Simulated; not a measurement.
Single-point calculation, with input and output: WS$_{2}$ (part 2 of 2)

WS$_{2}$ (slab, 27 atoms in the cell); DFT PBE+D3(BJ), scalar-relativistic, plane waves, PAW, no spin polarisation; cutoff 420 eV, 2×2×1 k-mesh, Gaussian smearing of 0.05 eV. The structure derives from an entry of the Crystallography Open Database. It belongs to a series of runs on one base structure; here: the slab at its places in the relaxed adsorbed structure.

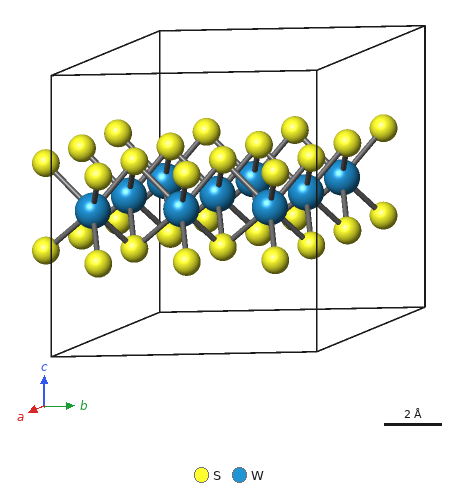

*The structure as given in the input (ball-and-stick view of the cell of the calculation, with the vacuum cut short, seen slightly off an axis; bonded neighbours outside the cell are drawn too). An atom can appear more than once, as a periodic image.*

## What the program printed, continued
```
--- Forces (eV/Å), atoms counted from 1 ---
  atom   1  S     -0.00042731     0.00948764     0.01754640
  atom   2  S      0.01008845     0.00398995    -0.01007445
  atom   3  S     -0.00075575    -0.00294631     0.01701919
  atom   4  S     -0.00930943    -0.01301517    -0.01289073
  atom   5  S     -0.01067382    -0.00042281     0.00354654
  atom   6  S     -0.00509123    -0.01101055    -0.00242606
  atom   7  S      0.00021072    -0.01455755    -0.02882281
  atom   8  S      0.00496848     0.01458593    -0.01919748
  atom   9  S      0.00902719    -0.00217474     0.00905356
  atom  10  W      0.02453062    -0.01361228    -0.00632575
  atom  11  W     -0.01638994     0.01047619    -0.04555655
  atom  12  W     -0.00618169     0.00697056    -0.01995603
  atom  13  W     -0.00176839     0.01177391     0.00786287
  atom  14  W      0.02713857    -0.01758323    -0.02360220
  atom  15  W      0.00183165     0.02145196    -0.02346288
  atom  16  W     -0.01941542    -0.00706727     0.00288702
  atom  17  W     -0.01227291    -0.00907280     0.00473789
  atom  18  W      0.00627779     0.00464934    -0.00309131
  atom  19  S      0.00549608     0.00264618    -0.02695275
  atom  20  S      0.05654635     0.00608369     0.04217941
  atom  21  S     -0.02031219    -0.00454624     0.00245684
  atom  22  S     -0.00446621    -0.00330005    -0.02256577
  atom  23  S     -0.04572247    -0.00859794     0.04396248
  atom  24  S     -0.00034595    -0.00316586    -0.01939627
  atom  25  S      0.01808082    -0.01553793     0.08495336
  atom  26  S     -0.02022508     0.03901103     0.04365488
  atom  27  S      0.00916108    -0.00451567    -0.01555867
  max |Σ_I F_I| component: 1.93e-5 eV/Å
--- Band table (eV) ---
  k-point 0: bands = ["-75.7595", "-75.7468", "-75.7463", "-75.7455", "-75.7455", "-75.7447", "-75.7436", "-75.7384", "-75.7372", "-40.1479", "-40.1475", "-40.1473", "-40.1472", "-40.1469", "-40.1468", "-40.1445", "-40.1440", "-40.1093", "-40.1092", "-40.0584", "-40.0086", "-40.0082", "-40.0081", "-40.0079", "-40.0078", "-40.0072", "-39.9827", "-39.9825", "-39.9397", "-39.9392", "-39.9390", "-39.9387", "-39.9385", "-39.9380", "-39.8747", "-39.8747", "-16.6719", "-15.1595", "-15.1548", "-15.1537", "-15.1496", "-15.1474", "-15.1460", "-15.0382", "-14.4839", "-14.4832", "-14.4816", "-14.4801", "-14.4784", "-14.4773", "-14.1459", "-14.1424", "-14.0773", "-14.0762", "-8.2629", "-7.6664", "-7.6662", "-7.6536", "-7.6531", "-7.6523", "-7.6490", "-7.6476", "-7.6466", "-7.2442", "-7.2361", "-6.4040", "-6.4020", "-6.3994", "-6.3988", "-6.3976", "-6.3959", "-6.3672", "-6.3655", "-6.3541", "-6.3530", "-6.3521", "-6.3505", "-6.3480", "-6.3460", "-5.7314", "-5.7297", "-5.1306", "-5.1235", "-4.8936", "-4.8910", "-4.8893", "-4.8845", "-4.8830", "-4.8808", "-4.6445", "-4.6444", "-4.2708", "-4.2666", "-4.0357", "-3.8147", "-3.8135", "-3.8122", "-3.8099", "-3.8091", "-3.8057", "-3.3967", "-3.3965", "-3.3796", "-3.3787", "-3.3779", "-3.3759", "-3.3732", "-3.3720", "-3.0808", "-3.0805", "-3.0788", "-3.0775", "-3.0768", "-3.0752", "-1.9750", "-1.8327", "-1.8319", "0.0952", "0.0962", "0.7429", "0.7438", "0.7461", "0.7474", "0.7481", "0.7506", "0.7863", "0.7886", "0.7896", "0.7905", "0.7923", "0.7944", "1.1110", "1.1115", "1.2418", "1.2421", "1.4540", "1.4550", "1.8308", "1.8340", "1.8370", "1.8375", "1.8399", "1.8419", "2.2386"]
  k-point 1: bands = ["-75.7553", "-75.7545", "-75.7480", "-75.7474", "-75.7417", "-75.7414", "-75.7409", "-75.7401", "-75.7382", "-40.2354", "-40.1908", "-40.1904", "-40.1903", "-40.1901", "-40.0860", "-40.0854", "-40.0419", "-40.0414", "-40.0165", "-40.0164", "-40.0074", "-40.0070", "-40.0066", "-40.0061", "-39.9915", "-39.9913", "-39.9912", "-39.9910", "-39.9902", "-39.9674", "-39.9666", "-39.9600", "-39.9458", "-39.9455", "-39.8963", "-39.8961", "-16.2213", "-16.2158", "-15.4512", "-15.4455", "-14.8696", "-14.8681", "-14.5827", "-14.5803", "-14.5038", "-14.5001", "-14.4995", "-14.4948", "-14.4737", "-14.2530", "-14.2353", "-14.2335", "-14.2320", "-14.2301", "-8.3848", "-7.8411", "-7.8377", "-7.8359", "-7.8340", "-7.7428", "-7.7392", "-7.1887", "-7.1857", "-7.1288", "-7.1273", "-7.1235", "-7.1227", "-7.0569", "-6.4530", "-6.4483", "-6.2935", "-6.1187", "-6.1166", "-6.1160", "-6.1129", "-5.8276", "-5.8243", "-5.6572", "-5.6511", "-5.3749", "-5.3732", "-5.3697", "-5.3669", "-5.3130", "-5.3115", "-5.2321", "-5.0445", "-5.0435", "-4.6338", "-4.6319", "-4.6292", "-4.6259", "-4.2135", "-4.2076", "-4.0820", "-4.0805", "-4.0321", "-4.0155", "-4.0092", "-3.8672", "-3.8671", "-3.8658", "-3.8629", "-3.2602", "-3.2568", "-3.2193", "-3.2171", "-3.0415", "-2.7840", "-2.7136", "-2.7118", "-2.4447", "-2.4434", "-2.4406", "-2.4395", "-2.2641", "-2.2623", "0.1585", "0.1615", "0.5059", "0.5092", "0.7463", "0.7485", "0.7510", "0.7542", "0.9121", "0.9164", "1.0012", "1.0069", "1.0191", "1.0198", "1.1287", "1.1902", "1.1908", "1.5404", "1.5572", "1.5582", "1.5600", "1.5605", "1.8192", "1.8221", "1.8301", "1.8310", "1.8355"]
  k-point 2: bands = ["-75.7553", "-75.7544", "-75.7481", "-75.7474", "-75.7415", "-75.7414", "-75.7410", "-75.7402", "-75.7382", "-40.2354", "-40.1907", "-40.1905", "-40.1903", "-40.1902", "-40.0860", "-40.0855", "-40.0418", "-40.0415", "-40.0164", "-40.0164", "-40.0075", "-40.0071", "-40.0065", "-40.0061", "-39.9915", "-39.9914", "-39.9912", "-39.9910", "-39.9902", "-39.9674", "-39.9666", "-39.9600", "-39.9461", "-39.9453", "-39.8965", "-39.8960", "-16.2216", "-16.2155", "-15.4488", "-15.4479", "-14.8701", "-14.8677", "-14.5818", "-14.5814", "-14.5025", "-14.5006", "-14.4982", "-14.4967", "-14.4737", "-14.2530", "-14.2349", "-14.2336", "-14.2320", "-14.2304", "-8.3847", "-7.8406", "-7.8384", "-7.8356", "-7.8342", "-7.7430", "-7.7390", "-7.1879", "-7.1864", "-7.1288", "-7.1270", "-7.1240", "-7.1225", "-7.0570", "-6.4530", "-6.4481", "-6.2936", "-6.1181", "-6.1172", "-6.1159", "-6.1128", "-5.8276", "-5.8242", "-5.6561", "-5.6524", "-5.3747", "-5.3733", "-5.3697", "-5.3668", "-5.3133", "-5.3111", "-5.2322", "-5.0452", "-5.0425", "-4.6334", "-4.6312", "-4.6292", "-4.6272", "-4.2136", "-4.2073", "-4.0833", "-4.0791", "-4.0320", "-4.0140", "-4.0112", "-3.8685", "-3.8661", "-3.8659", "-3.8629", "-3.2595", "-3.2575", "-3.2203", "-3.2159", "-3.0416", "-2.7838", "-2.7135", "-2.7123", "-2.4437", "-2.4434", "-2.4412", "-2.4399", "-2.2639", "-2.2622", "0.1590", "0.1612", "0.5058", "0.5093", "0.7463", "0.7492", "0.7513", "0.7530", "0.9113", "0.9169", "1.0018", "1.0064", "1.0169", "1.0215", "1.1287", "1.1890", "1.1919", "1.5403", "1.5572", "1.5579", "1.5600", "1.5611", "1.8199", "1.8216", "1.8306", "1.8318", "1.8352"]
  k-point 3: bands = ["-75.7554", "-75.7543", "-75.7482", "-75.7473", "-75.7418", "-75.7413", "-75.7407", "-75.7401", "-75.7382", "-40.2354", "-40.1908", "-40.1905", "-40.1902", "-40.1901", "-40.0858", "-40.0856", "-40.0418", "-40.0415", "-40.0165", "-40.0164", "-40.0074", "-40.0071", "-40.0067", "-40.0060", "-39.9915", "-39.9914", "-39.9911", "-39.9910", "-39.9902", "-39.9678", "-39.9662", "-39.9600", "-39.9459", "-39.9454", "-39.8964", "-39.8960", "-16.2219", "-16.2152", "-15.4502", "-15.4464", "-14.8707", "-14.8670", "-14.5818", "-14.5814", "-14.5038", "-14.5008", "-14.4972", "-14.4963", "-14.4737", "-14.2526", "-14.2356", "-14.2337", "-14.2313", "-14.2308", "-8.3847", "-7.8402", "-7.8384", "-7.8352", "-7.8348", "-7.7438", "-7.7381", "-7.1885", "-7.1859", "-7.1289", "-7.1279", "-7.1233", "-7.1221", "-7.0569", "-6.4529", "-6.4483", "-6.2936", "-6.1184", "-6.1173", "-6.1149", "-6.1135", "-5.8272", "-5.8246", "-5.6553", "-5.6531", "-5.3748", "-5.3724", "-5.3698", "-5.3677", "-5.3134", "-5.3110", "-5.2321", "-5.0453", "-5.0426", "-4.6327", "-4.6316", "-4.6295", "-4.6272", "-4.2134", "-4.2075", "-4.0830", "-4.0794", "-4.0320", "-4.0161", "-4.0089", "-3.8678", "-3.8669", "-3.8651", "-3.8634", "-3.2599", "-3.2571", "-3.2192", "-3.2171", "-3.0416", "-2.7839", "-2.7149", "-2.7108", "-2.4441", "-2.4429", "-2.4412", "-2.4400", "-2.2635", "-2.2628", "0.1592", "0.1608", "0.5046", "0.5104", "0.7473", "0.7489", "0.7516", "0.7522", "0.9131", "0.9153", "1.0022", "1.0058", "1.0187", "1.0200", "1.1287", "1.1901", "1.1909", "1.5403", "1.5580", "1.5584", "1.5595", "1.5602", "1.8188", "1.8227", "1.8300", "1.8317", "1.8344"]
```

## Key numbers

```tsv
quantity	value
outcome	converged
electrons treated	234
free energy	−109731.2043 eV
vacuum level above the Fermi level, top face	4.72 eV
vacuum level above the Fermi level, bottom face	4.72 eV
Fermi energy	−0.868 eV
gap on the k-point mesh	1.93 eV
vacuum level above the Fermi level (upper face)	4.72 eV
largest force (length of the vector)	0.088 eV/Å
hardware	4 threads of Intel Xeon (Granite Rapids), 192 GiB of memory available, shared host
wall time	16 s (CPU time 58 s)
peak memory	5.6 GiB
```

Spin–orbit coupling is left out, which matters for W.
